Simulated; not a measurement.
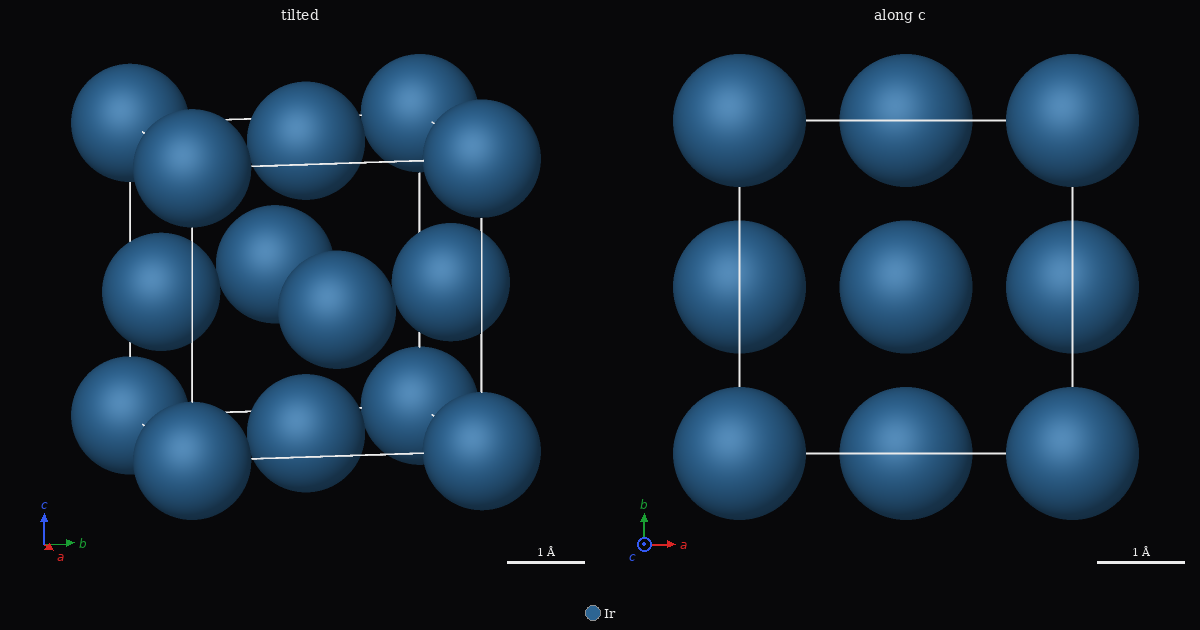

The crystal in a spheres-only representation, seen slightly off an axis and along the c axis. The conventional unit cell is outlined; an atom on or near a face, edge or corner is repeated at each equivalent position.

Ir, face-centred cubic (Cu type), space group Fm-3m (No. 225), a = 3.871 Å, b = 3.871 Å, c = 3.871 Å, α = 90.00°, β = 90.00°, γ = 90.00°. Provenance: a measured structure from the Crystallography Open Database. Earlier steps of the study may have refined or changed the cell and positions. A calculation with the program used it as input.

This one geometry was computed with an electronic-structure code (DFT, plane waves, PAW) at four levels of theory: r2SCAN, PBE, PBE with spin-orbit coupling and LDA.

**Which level gives the highest pressure at this volume, and what does that say about its equilibrium volume?**

Highest: PBE with spin-orbit coupling (0.7 GPa), which points to the largest equilibrium volume. Lowest, with the smallest volume: LDA (-16.8 GPa). Levels within 0.5 GPa of each other can't be told apart.

**How does the band gap change with the level of theory?**

All levels give a metal.

**Collect the results in a table.**

| level | cutoff (eV) | k-mesh of the run's cell | gap (eV) | pressure (GPa) |
| --- | --- | --- | --- | --- |
| r2SCAN | 500 | 18×18×18 | metal | -7.4 |
| PBE | 420 | 18×18×18 | metal | 0.0 |
| PBE with spin-orbit coupling | 420 | 18×18×18 | metal | 0.7 |
| LDA | 420 | 18×18×18 | metal | -16.8 |

Gaps are taken on the k-mesh, the band path or extra points of each run.

Wall times: LDA single point, 8.3 s; PBE single point, 11 s; PBE single point with spin-orbit coupling, 11 s; r2SCAN single point, 15 s. They ran on one thread of Arm Neoverse V1 or Arm Neoverse V2. Launch command: `dft run input.yaml --threads 1 --pin off --max-ram 2560MiB --backend cpu --events-out ev --progress --plain --runs-dir out`. Each time covers all that its run computed. The hosts were shared, and the program was a development build.
